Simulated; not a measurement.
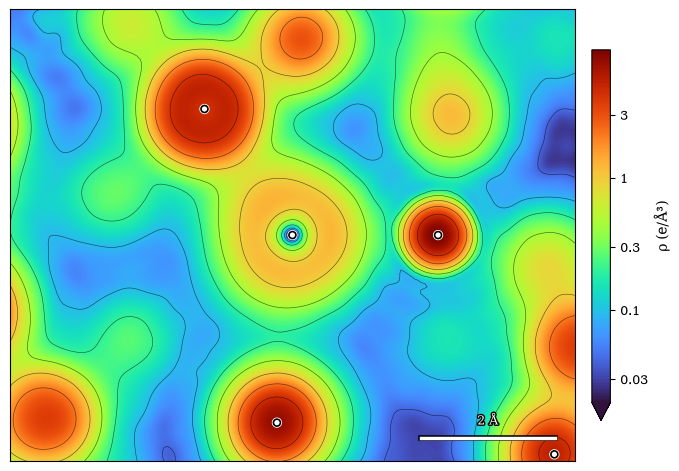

A point defect in LiNbO3, in a 40-site supercell (relaxed): valence pseudo-density, on a plane through the defect site (centre) and two of its neighbours; periodic copies of the defect may show near the edges. Circles mark nuclei.

Host space group R-3c; k mesh 3×3×3, Gaussian smearing of 0.05 eV; spin-polarised. The whole host distorts in the relaxation (its database cell isn't a minimum at this level), so more than the defect changes. Periodic copies of the defect are only 7.4 Å apart, so its states may overlap. The defect started at one place with small seeded moments; other sites and spin states weren't tried.

Theory: DFT PBE, scalar-relativistic, plane waves, PAW.

Q: Which defect is it: interstitial H, S on an oxygen site or a lithium vacancy?

A: S on an oxygen site: the site holds an atom whose density differs from that of its host twins. Counted by group, the number of valence electrons is unchanged (the map also holds the semicore shells that the PAW files keep).

Run times: 3 timed runs behind this (inputs of 40 atoms) took 7.2 s to 21 min of wall time each, on 4 threads of Intel Xeon Platinum 8259CL (Skylake/Cascade Lake). The machines were shared with other jobs. The program was a development build.
